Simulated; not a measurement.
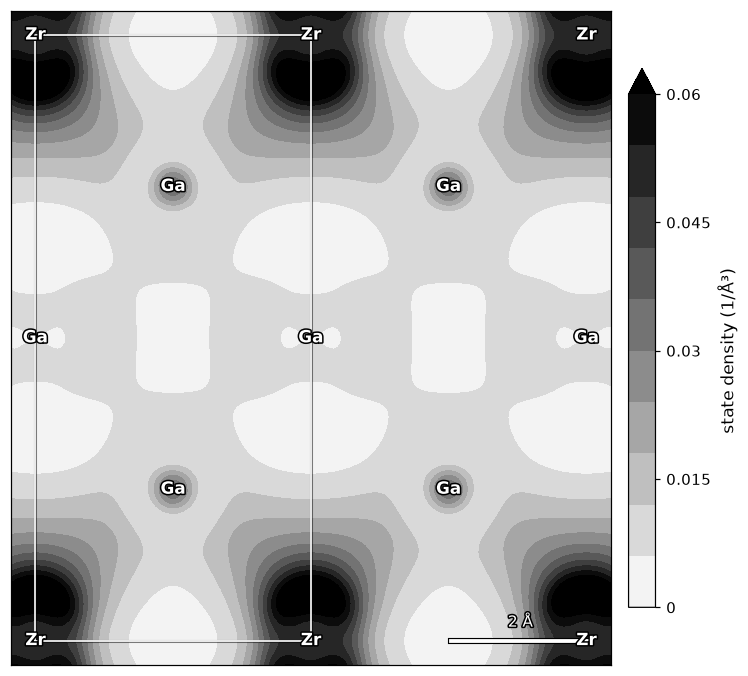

ZrGa3. Density of the Kohn–Sham states from −0.25 to +0.25 eV about the Fermi level (the states at the Fermi level), scaled to one electron a cell: a map on the (100) plane of the conventional cell.

Space group I4/mmm; the calculation finds a residual pressure of about 2 GPa at this fixed cell.

Level of theory: DFT PBE, scalar-relativistic, plane waves, PAW.

In a PAW calculation such maps are meaningful between the atoms, not at the nuclei.

```
Zr Ga
1.0
     3.97100    0.00000    0.00000
     0.00000    3.97100    0.00000
     0.00000    0.00000    8.72900
Zr Ga
2 6
Direct
  0.00000 0.00000 0.00000
  0.50000 0.50000 0.50000
  0.50000 0.50000 0.00000
  0.00000 0.00000 0.50000
  0.00000 0.50000 0.25000
  0.50000 0.00000 0.75000
  0.50000 0.00000 0.25000
  0.00000 0.50000 0.75000
```

### What is the character of these states?

Löwdin projections on the PAW files' atomic orbitals give Zr 4d (60 %) and Ga 4p (35 %).
In space (atomic cells sized by Bader volumes) the density divides as Ga about 55 % and Zr about 45 %.

Cost: of two timed runs behind this (inputs of 4 atoms), the shorter needed 21 s of wall time and the longer 60 s, on one thread of Arm Neoverse N1. Launch command: `dft run input.yaml --threads 1 --pin off --max-ram 2560MiB --backend cpu --events-out ev --progress --plain --runs-dir out`. The hosts were shared, and the program was a development build.
